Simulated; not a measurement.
Structure data:

```xyz
4
Lattice="3.9149 0.0000 0.0000 0.0000 3.9149 0.0000 0.0000 0.0000 3.9149" Properties=species:S:1:pos:R:3 pbc="T T T"
W     0.0000    0.0000    0.0000
O     0.0000    0.0000    1.9575
O     0.0000    1.9575    0.0000
O     1.9575    0.0000    0.0000
```

> Give a crystallographic description of this input.

Chemical formula WO3. Its lattice is primitive cubic, its space group Pm-3m (No. 221). The arrangement is known as ReO₃ type. One cell contains 1 W, 3 O, 4 atoms in all. The polyhedra are WO6 octahedra; they share corners. W bonds to six O in an octahedral arrangement at 1.96 Å. O is coordinated by two W in a linear arrangement at 1.96 Å. The bonds build a three-dimensional framework.

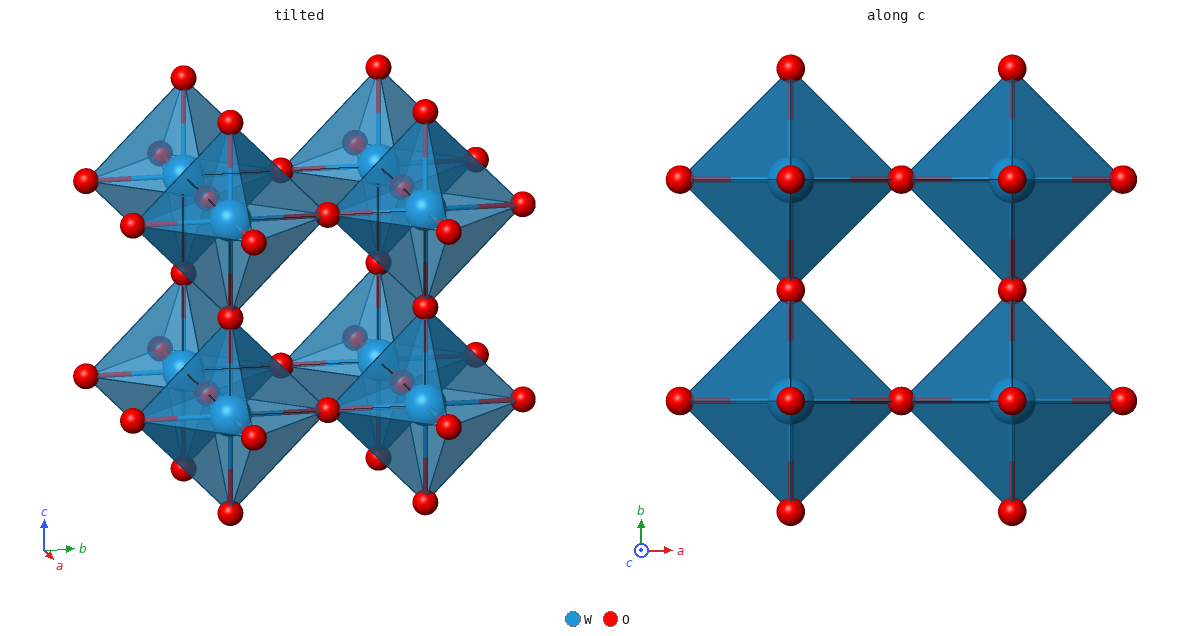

An orthographic polyhedral view of the structure, slightly off an axis and along the c axis. Thin lines show the conventional unit cell, with boundary atoms drawn in all their periodic places. A few atoms beyond the faces are included.

It goes back to a structure listed in the Materials Project. The cell was then strained or its atoms displaced on purpose. It was run through an electronic-structure code as a DFT input.

At this level of theory the cell isn't at rest (stretched, at -22 GPa), so its distances can differ from those at equilibrium, the more so the softer the solid.

The LDA single point behind this (4 atoms in its input) took 8.4 s of wall time on one thread (processor not recorded). The command was `dft run input.yaml --threads 1 --pin off --max-ram 1331MiB --backend cpu --events-out ev --progress --plain --runs-dir out`. The program was a development build.
